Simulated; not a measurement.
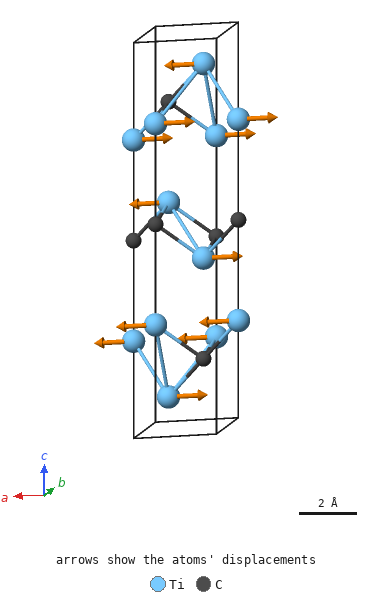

Lattice vibrations of a crystal of Ti2C, at the zone centre. The optical levels lie at 270 (×2), 351, 563, 650 (×2) cm⁻¹. One mode is drawn. Displacements are drawn as orange arrows; their common scale and sign are arbitrary. Style: ball-and-stick. Shown: the conventional cell (3 times the calculation's cell), from a free direction. Lengths and directions refer to the drawn axes.

Computed with an electronic-structure code, DFT PBEsol, scalar-relativistic, plane waves, PAW. Settings: plane-wave cutoff 420 eV; k-point mesh 18 × 18 × 18; occupations fermi dirac; smearing width 0.15 eV; no spin polarisation.

The frequencies depend somewhat on the k-mesh and the smearing.

Question: Which of these frequencies is the drawn mode's?

Answer: The level at 270 cm⁻¹. This is the E_g mode (doubly degenerate; one member of the set is drawn), the lowest optical level, Raman-active by symmetry. The C atoms stay at rest; atoms of one kind move against one another, with no net shift of their sublattice.

Limits of the set-up: without a dispersion correction the spacing of layers or molecules that only dispersion holds together is unreliable.
